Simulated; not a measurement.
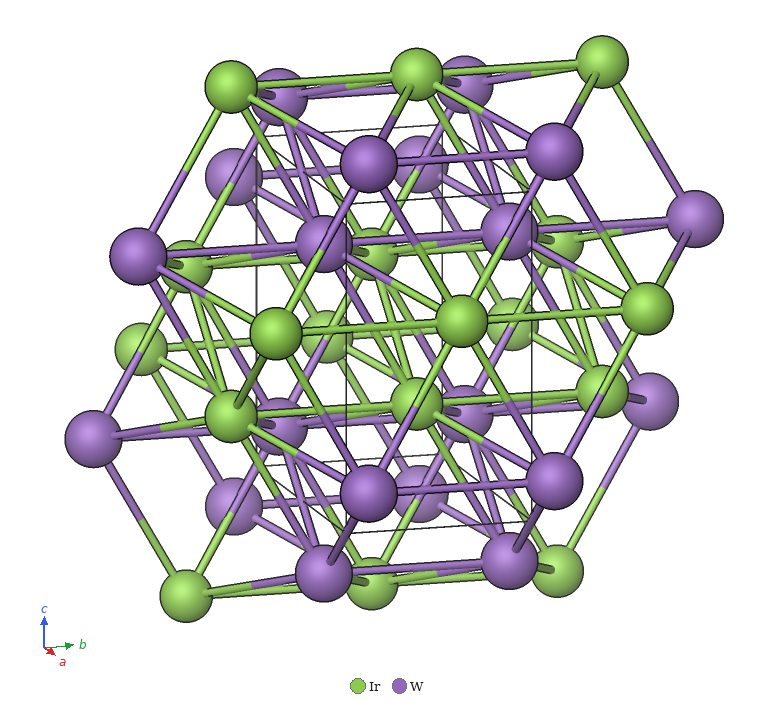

Crystal structure, ball-and-stick style, seen slightly off an axis. The conventional unit cell is outlined; an atom on or near a face, edge or corner is repeated at each equivalent position. Neighbours across the faces are drawn wherever a bond reaches them. Cell: a = 4.49 Å, b = 2.78 Å, c = 4.85 Å, α = 90.00°, β = 90.00°, γ = 90.00°.

Its origin is a structure as deposited in the Crystallography Open Database. Earlier steps of the study, as a rule a relaxation of our own, may have changed the cell and positions, so they can lie some per cent off the listed ones. It was run through an electronic-structure code as a DFT input.

> Characterise what is shown.

The structure is one of IrW. The lattice is primitive orthorhombic and the space group Pmma (No. 51). The cell comprises 2 formula units: 2 Ir, 2 W. Each Ir has eight W and four Ir in an anticuboctahedral arrangement (about 2.7 to 2.8 Å to W, 2.8 Å to Ir). About every W there are eight Ir and four W in an anticuboctahedral arrangement (about 2.7 to 2.8 Å to Ir, 2.8 Å to W). The bonds build a three-dimensional framework.

Level of theory and settings: unnamed code, DFT LDA, scalar-relativistic, plane waves, PAW, plane-wave cutoff 420 eV, k-grid 10×16×10, Gaussian smearing of 0.1 eV, no spin polarisation.

> Metal or not?

No gap: in this calculation bands cross the Fermi level.

> List the Bader charges.

Ir -0.81 e; W +0.81 e.

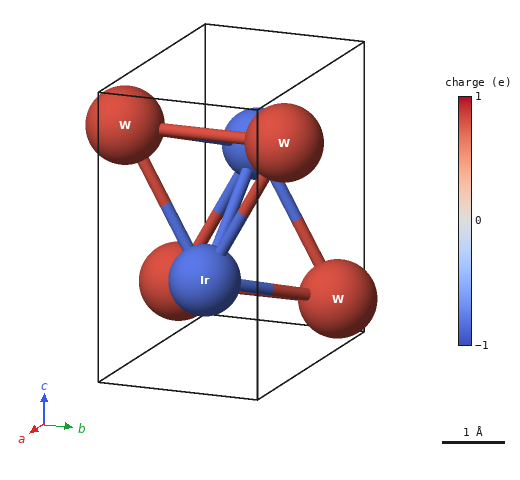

The atoms coloured by those charges. The run's cell of 4 atoms is drawn.

> Has the structure come to rest?

No. The largest force is 0.04 eV/Å, on Ir. The pressure is -15.5 GPa, so the cell would contract.

A run of the LDA single point behind this (4 atoms in its input) needed 79 s of wall time on one thread of AMD EPYC 9R45 (Zen 5), with a peak memory of 1.1 GiB. Launch command: `dft run input.yaml --threads 1 --pin off --max-ram 2560MiB --backend cpu --events-out ev --progress --plain --runs-dir out`. The host was shared, and the program was a development build.
